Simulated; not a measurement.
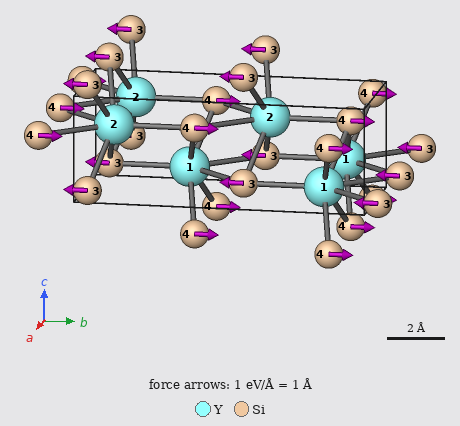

A changed version of a symmetric starting cell of YSi (made from another compound by putting Si in place of Ge), with the computed forces as purple arrows. Besides, all lengths are scaled by −1.3 % (volume −3.9 %). A ball-and-stick model of the conventional cell (2 times the calculation's cell), seen slightly off an axis. Lengths and directions refer to the drawn axes.

Method: DFT PBE, scalar-relativistic, plane waves, PAW. Settings: plane-wave cutoff 420 eV; k-point mesh 12 × 12 × 12; occupations gaussian; smearing width 0.1 eV; no spin polarisation.

Describe the distortion and the response.

The atoms keep their fractional coordinates. No relaxation follows. The starting cell wasn't computed here and needn't be at equilibrium, so pressure and forces aren't due to the change alone. Some distances before and after: Si–Y 3.154 → 3.113 Å, Si–Y 2.920 → 2.881 Å. The space group stays Cmcm (No. 63). The pressure is 5.1 GPa (not all of it need come from the change, since the unchanged cell can be under pressure at this level too). The principal stresses (compression positive) are 7.0 GPa along a, 4.3 GPa along b, 3.9 GPa along c. The largest forces, 0.88 eV/Å, act on Si3 and Si4; on Si3 it points along −b.

Run time: the PBE single point behind this (4 atoms in its input) took 12 s (wall time) on one thread (processor not recorded). Command: `dft run input.yaml --threads 1 --pin off --max-ram 1331MiB --backend cpu --events-out ev --progress --plain --runs-dir out`. The program was a development build.
